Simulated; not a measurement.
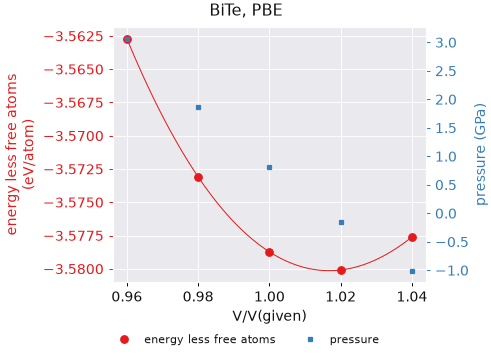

The plot gives the computed energy less free atoms and pressure against V/V(given) for BiTe, space group Fm-3m (No. 225).

Cell as given: a = 4.575 Å, b = 4.575 Å, c = 4.575 Å, α = 60.00°, β = 60.00°, γ = 60.00°; 2 atoms.

Method: periodic Kohn-Sham DFT of a crystal at fixed atoms, scaled to the stated factor times the given cell; pressure positive in compression, energy less spherical unpolarised free atoms. Level: PBE, no spin-orbit coupling.

method all-electron LAPW; relativity scalar; k mesh 10×10×10; occupations Fermi–Dirac; smearing width 0.08 eV; basis error target 0.5 (meV/atom); nucleus Gaussian.

V(given) is 33.86 Å³/atom.

Tabulate the plotted points.

```json
{"V/V(given)": "0.96", "energy less free atoms (eV/atom)": "-3.5627", "pressure (GPa)": "3.066"}
{"V/V(given)": "0.98", "energy less free atoms (eV/atom)": "-3.5731", "pressure (GPa)": "1.874"}
{"V/V(given)": "1.00", "energy less free atoms (eV/atom)": "-3.5787", "pressure (GPa)": "0.806"}
{"V/V(given)": "1.02", "energy less free atoms (eV/atom)": "-3.5801", "pressure (GPa)": "-0.150"}
{"V/V(given)": "1.04", "energy less free atoms (eV/atom)": "-3.5776", "pressure (GPa)": "-1.006"}
```

Limits of the calculation: no spin-orbit coupling on heavy atoms.

Run times: 5 timed runs behind this (inputs of 2 atoms) needed 7 to 11 s of wall time each (median 7.2 s), on one thread (processor not recorded). The program was a development build.
